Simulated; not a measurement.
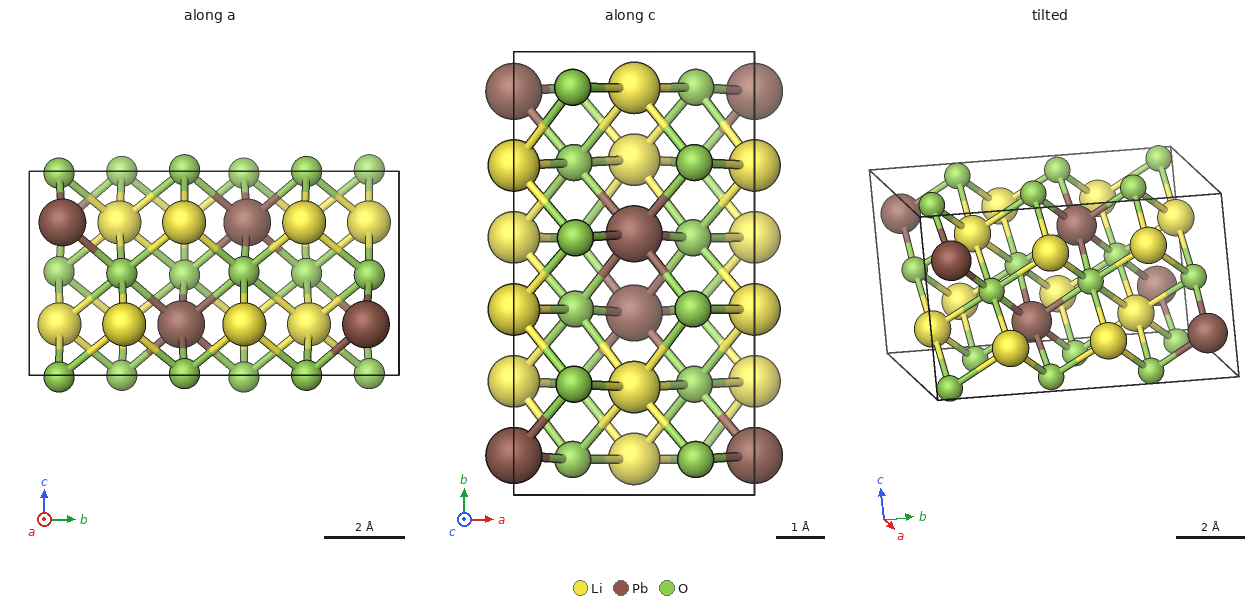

This ball-and-stick model is shown along the a axis, along the c axis and slightly off an axis. The conventional unit cell is drawn as a box.

The lattice constants are a = 5.37 Å, b = 9.28 Å, c = 5.46 Å, α = 90.00°, β = 110.34°, γ = 90.00°.

Question: Formula?

Answer: Li$_{2}$PbO$_{3}$. The cell holds 8 Li, 4 Pb, 12 O, counting shared atoms by their share.

Question: Which Bravais lattice does it have?

Answer: Base-centred monoclinic.

Question: Give the coordination environment of Pb.

Answer: Six O in an octahedral arrangement at about 2.1 to 2.2 Å. Some metal-metal contacts may not be counted.

Question: What lies around Li?

Answer: Six O in a distorted octahedral arrangement at about 2.1 to 2.3 Å. Some metal-metal contacts may not be counted.

Question: How far does the bonding extend?

Answer: The bonds build a three-dimensional framework.

The structure was taken from a structure listed in the Materials Project. Earlier steps of the study may have refined or changed the cell and positions. An electronic-structure calculation with the program was run on it.

At this level of theory the cell isn't at rest (compressed, at 5 GPa), so its distances can differ from those at equilibrium, the more so the softer the solid.

The PBE single point behind this (12 atoms in its input) needed 7.1 s of wall time on one thread of Arm Neoverse V2, with a peak memory of 0.43 GiB. Launch command: `dft run input.yaml --threads 1 --pin off --max-ram 2560MiB --backend cpu --events-out ev --progress --plain --runs-dir out`. The host was shared, so the time is rough. The program was a development build.
